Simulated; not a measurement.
# Calculations on Al

Part 1: Relaxation

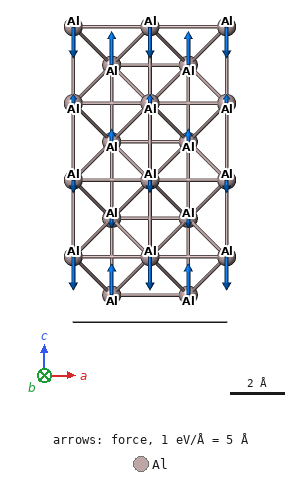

Starting geometry of a slab of composition Al (cut from the Fm-3m phase) with the computed forces as blue arrows. Style: ball-and-stick. Shown: the 2 × 1 repeat of the cell, outlined in the plane, without the vacuum, along the b axis.

Case: (1 1 0) slab, atoms relaxed. The slab is the (1 1 0) face of Al.

Method: DFT PBEsol, scalar-relativistic, plane waves, PAW.

Input file:
```yaml
crystal:
  lattice:
    - [2.8394270062, 0.0, 0.0]
    - [0.0, 4.0155561815, 0.0]
    - [0.0, 0.0, 24.9379945217]
  atoms:
    - { symbol: Al, position: [0.5, 0.5, 0.3007459158] }
    - { symbol: Al, position: [0.0, 0.0, 0.3576756541] }
    - { symbol: Al, position: [0.5, 0.5, 0.4146053925] }
    - { symbol: Al, position: [0.0, 0.0, 0.4715351308] }
    - { symbol: Al, position: [0.5, 0.5, 0.5284648692] }
    - { symbol: Al, position: [0.0, 0.0, 0.5853946075] }
    - { symbol: Al, position: [0.5, 0.5, 0.6423243459] }
    - { symbol: Al, position: [0.0, 0.0, 0.6992540842] }
basis:
  ecutwfc: 420
kpoints:
  mp_grid: { grid: [12, 9, 1] }
hamiltonian:
  xc: pbesol
scf:
  occupations: { method: gaussian, width: 0.1 }
output:
  forces: true
  eigenvalues: true
  write_density: true
  write_potential: true
  elf: true
  volumetric_format: npy
relax:
  adjacent_minimum: "off"
  f_tol: 0.02
  max_steps: 60
efield:
  axis: 3
  dipole_correction: true
  ramp_width: 0.04
```

Command:
```bash
dft run input.yaml --threads 1 --pin off --max-ram 2560MiB --backend cpu --events-out ev --progress --plain --runs-dir out
```

### Is this structure relaxed? If not, where do the atoms go?

It isn't relaxed: the largest force vector, on Al atoms, is 0.25 eV/Å. The atoms end up moving mostly along the starting forces (cosine between the two patterns 0.95). The largest moves relative to the structure's centre, 0.082 Å, are those of Al2 and Al7. Al7 goes along the normal (+c). The cell stays as it was. Near-neighbour distances that change, for instance: Al1–Al2 2.839 → 2.782 Å, Al1–Al3 2.839 → 2.787 Å, Al2–Al4 2.839 → 2.888 Å, Al2–Al3 2.839 → 2.873 Å. Over 2 accepted moves (3 points after the start) the energy falls by 33.7 meV per cell of the calculation. Largest force component: 0.25 eV/Å at the start, 0.0095 eV/Å at the end. 1 step only repeated the SCF at the same geometry.

Part 2: Relaxation

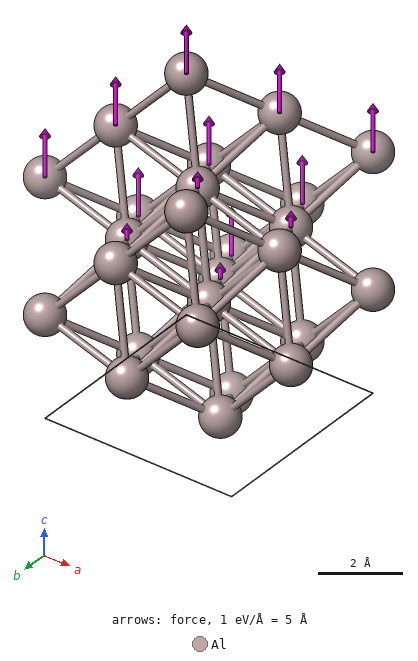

Starting geometry of a slab of composition Al (cut from the Fm-3m phase) with the computed forces as purple arrows. The picture is a ball-and-stick view of the cell of the calculation, outlined in the plane, without the vacuum (origin shifted), seen from a free direction.

Case: clean slab, lower half held. The slab is the (1 0 0) face of Al. 8 atoms are held fixed.

All numbers below come from an electronic-structure code, DFT PBE+D3(BJ), scalar-relativistic, plane waves, PAW.

Input
```yaml
crystal:
  lattice:
    - [5.6324246406, 0.0, 0.0]
    - [0.0, 5.6324246406, 0.0]
    - [0.0, 0.0, 22.9740884869]
  atoms:
    - { symbol: Al, position: [0.25, 0.25, 0.3699820345] }
    - { symbol: Al, position: [0.25, 0.75, 0.3699820345] }
    - { symbol: Al, position: [0.75, 0.25, 0.3699820345] }
    - { symbol: Al, position: [0.75, 0.75, 0.3699820345] }
    - { symbol: Al, position: [0.5, 0.5, 0.4566606782] }
    - { symbol: Al, position: [0.5, 0.0, 0.4566606782] }
    - { symbol: Al, position: [0.0, 0.5, 0.4566606782] }
    - { symbol: Al, position: [0.0, 0.0, 0.4566606782] }
    - { symbol: Al, position: [0.75, 0.75, 0.5433393218] }
    - { symbol: Al, position: [0.75, 0.25, 0.5433393218] }
    - { symbol: Al, position: [0.25, 0.75, 0.5433393218] }
    - { symbol: Al, position: [0.25, 0.25, 0.5433393218] }
    - { symbol: Al, position: [0.0, 0.0, 0.6300179655] }
    - { symbol: Al, position: [0.0, 0.5, 0.6300179655] }
    - { symbol: Al, position: [0.5, 0.0, 0.6300179655] }
    - { symbol: Al, position: [0.5, 0.5, 0.6300179655] }
basis:
  ecutwfc: 420
kpoints:
  mp_grid: { grid: [5, 5, 1] }
hamiltonian:
  xc: pbe
  dispersion: d3bj
scf:
  occupations: { method: gaussian, width: 0.1 }
output:
  forces: true
  eigenvalues: true
  write_density: true
  write_potential: true
  elf: true
  volumetric_format: npy
relax:
  adjacent_minimum: "off"
  f_tol: 0.03
  max_steps: 70
  constraints: [{ sites: [0, 1, 2, 3, 4, 5, 6, 7] }]
efield:
  axis: 3
  dipole_correction: true
  ramp_width: 0.04
```

Launched with:
```bash
dft run input.yaml --threads 4 --pin off --max-ram 10240MiB --backend cpu --events-out ev --progress --plain --runs-dir out
```

### Is this structure relaxed? If not, where do the atoms go?

It isn't relaxed: the largest force vector, on Al atoms, is 0.28 eV/Å. The atoms end up moving mostly along the starting forces (cosine between the two patterns 0.99). Over 2 geometry steps the energy falls by 98.2 meV per cell of the calculation. Largest force component left free by the constraints: 0.28 eV/Å at the start, 0.0037 eV/Å at the end. The largest moves, 0.16 Å, are those of Al13, Al14, Al15 and Al16. Al13 goes along the normal (+c). The lattice vectors keep their values. Near-neighbour distances that change, for instance: Al5–Al10 2.816 → 2.876 Å, Al10–Al13 2.816 → 2.868 Å.

Part 3: A change

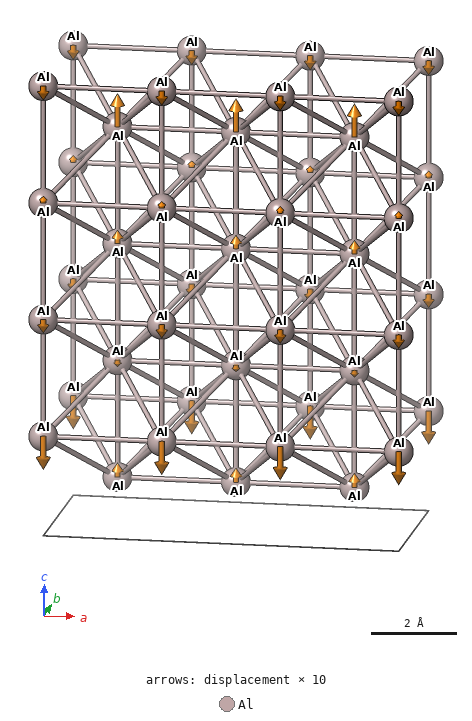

A (1 1 0) slab of Al as cut from the relaxed bulk. The orange arrows show how the atoms are displaced, magnified 10 times. The picture is a ball-and-stick view of the 3 × 1 repeat of the cell, outlined in the plane, without the vacuum, seen slightly off an axis.

Theory: DFT PBEsol, scalar-relativistic, plane waves, PAW. Settings: plane-wave cutoff 420 eV; occupations gaussian; smearing width 0.1 eV; no spin polarisation. The k-mesh is chosen for each cell (12×9×24, 12×9×1).

Describe the change and its computed effect.

The atoms of the slab are relaxed at the bulk's in-plane cell. The surface energy (mean of the two faces) falls from 1.14 to 1.12 J/m². The top spacing, between the Al and Al planes, goes from 1.42 to 1.30 Å (−8.3 %), the bottom one (Al to Al) from 1.42 to 1.30 Å (−8.3 %). The cell stays as it was. The largest moves relative to the structure's centre, 0.082 Å, are those of Al atoms. Among the bonded contacts that change: Al–Al 2.839 → 2.782 to 2.890 Å.

Wall-clock times, where recorded: PBEsol single point (2 runs), 3.1 to 11 s each on one thread; PBE+D3(BJ) relaxation (16 atoms), 17 s on 4 threads; PBEsol relaxation (8 atoms), 42 s on one thread. They ran on Intel Xeon 6975P-C (Granite Rapids). This isn't a like-for-like benchmark. The hosts were shared, so the times are rough. The program was a development build.
